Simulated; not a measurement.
Consider P$_{2}$Ru.

```
P Ru
1.0
     5.13670    0.00000    0.00000
     0.00000    5.92536    0.00000
     0.00000    0.00000    2.90738
P Ru
4 2
Direct
  0.33686 0.87365 0.50000
  0.66314 0.12635 0.50000
  0.16314 0.37365 0.00000
  0.83686 0.62635 0.00000
  0.50000 0.50000 0.50000
  0.00000 0.00000 0.00000
```

Space group Pnnm; a structure from a database of computed crystals, not necessarily the ambient phase; started from the database structure prototype, which need not be the ambient phase; changed on purpose from its base cell (hydrostatic strain +0.4%); computed pressure about −6 GPa in this cell; computed without spin polarisation.

These are results of DFT, HSE06, plane waves, PAW, not measurements.

### What will maps of the valence pseudo-density and electron localisation function show?

P–P (2.25 Å): ρ is about 0.78 e/Å³ halfway; the ELF peaks at about 0.95 between the atoms (a shared electron pair).
P–Ru (2.37 Å): ρ at the midpoint is about 0.63 e/Å³; the ELF peaks at about 0.95 in the valence shell of P, 0.7 Å from its nucleus, and is about 0.45 at the midpoint.

### Does the calculation make it a metal, or give it a gap?

It is gapped, with a Kohn–Sham gap of 1.1 eV on the k-point mesh (the band edges may lie off the mesh, which would make the gap smaller).

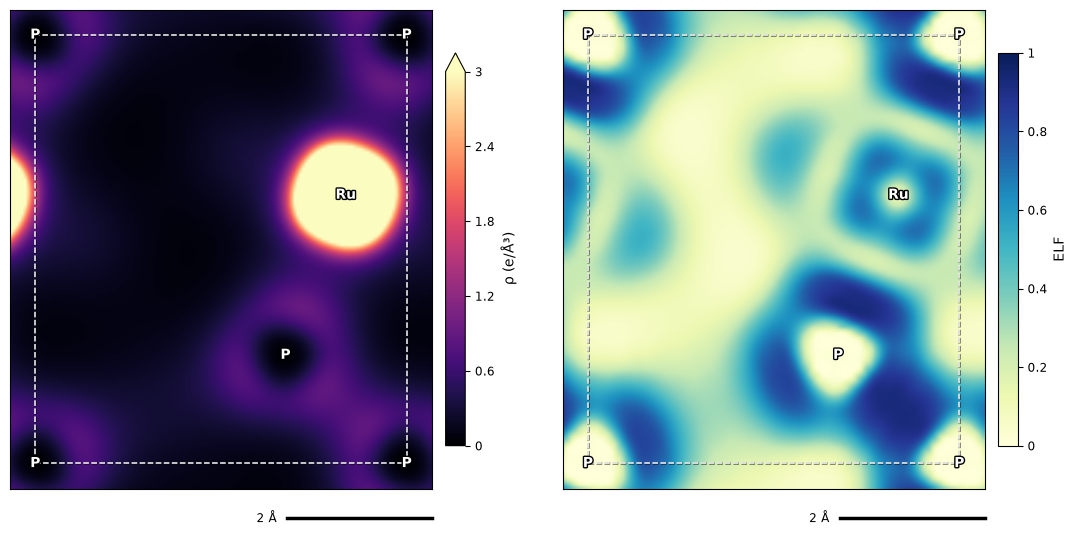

Computed valence pseudo-density and electron localisation function on the (001) plane of the conventional cell, in this order. 

The density is the valence pseudo-density of a PAW calculation; it isn't the true density close to the nuclei.

Timing: the HSE06 single point behind this (6 atoms in its input) took 71 s of wall time on 4 threads of Intel Xeon 6975P-C (Granite Rapids), with a peak memory of 2.7 GiB. The command was `dft run input.yaml --threads 4 --pin off --max-ram 4608MiB --backend cpu --events-out ev --progress --plain --runs-dir out`. The host was shared, and the program was a development build.
